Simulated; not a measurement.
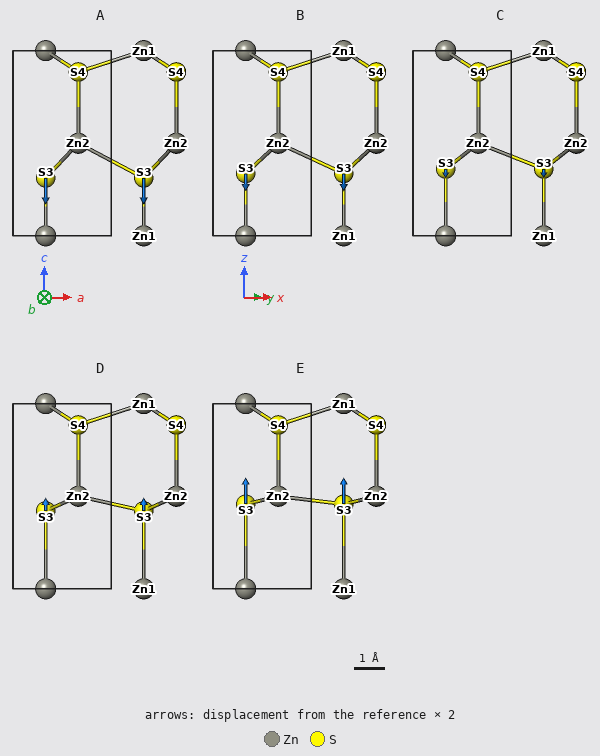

A scan of crystalline ZnS (P6_3mc) along one coordinate. The picture is a ball-and-stick view of the cell of the calculation, repeated 2 × 2 × 1 with one cell outlined, seen along the b axis. Blue arrows: displacements from the reference.

These are results of DFT PBE, scalar-relativistic, plane waves, PAW, not measurements. Set-up: plane-wave cutoff 420 eV; k-point mesh 12 × 12 × 6; occupations gaussian; smearing width 0.05 eV; no spin polarisation. Energies (free energies at the smearing named) are counted from the cell as listed in its source, which wasn't relaxed.

Which coordinate changes from frame to frame?

S3 (one in each cell of 4 atoms) is moved along Cartesian [0 0 1], all else fixed. In the frames the displacement is −0.45 Å (A), −0.30 Å (B), −0.15 Å (C), 0.225 Å (D), 0.45 Å (E). Their energies are 1173 meV/cell, 389 meV/cell, 54 meV/cell, 229 meV/cell, 643 meV/cell.

Time and hardware: 10 of the runs behind this (PBE single point; inputs of 4 atoms) needed 7.8 to 30 s of wall time each (median 9.8 s), on 1 to 2 threads of AMD EPYC (Zen 3) or Intel Xeon Platinum 8259CL (Skylake/Cascade Lake). The hosts were shared with other jobs. The program was a development build.
